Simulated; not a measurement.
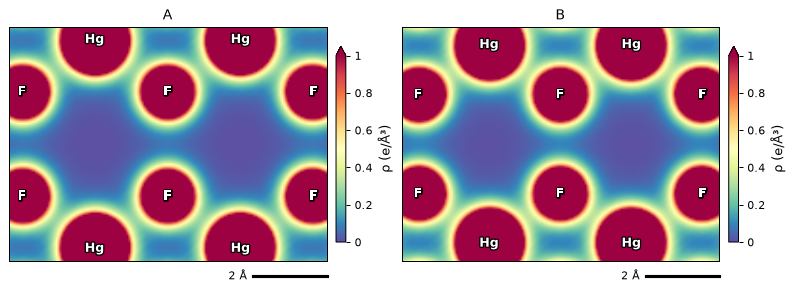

HgF₂. The valence electron density of two cells that differ in size and shape, on the (101̄) plane of each (indices in the axes of the calculation cell), at one length scale and on one colour scale; one has 13.5 and the other 14.9 Å³ an atom.

Space group I4/mmm.

Level of theory: DFT r2SCAN, scalar-relativistic, plane waves, PAW.

The density is the valence pseudo-density of a PAW calculation; it isn't the true density close to the nuclei.

**Which is the denser cell? Describe the effect of the change.**

Panel B is the smaller cell, by 10 % in volume. From the larger cell to the smaller, Hg–F goes from 2.44 to 2.36 Å, and the density at its midpoint from 0.31 to 0.38 e/Å³; the pressure goes from −4.3 to 7 GPa.

Of two timed runs behind this (r2SCAN single point; inputs of 3 atoms), the shorter took 9.3 s of wall time and the longer 10 s, on one thread of Arm Neoverse V1. The hosts were shared, and the program was a development build.
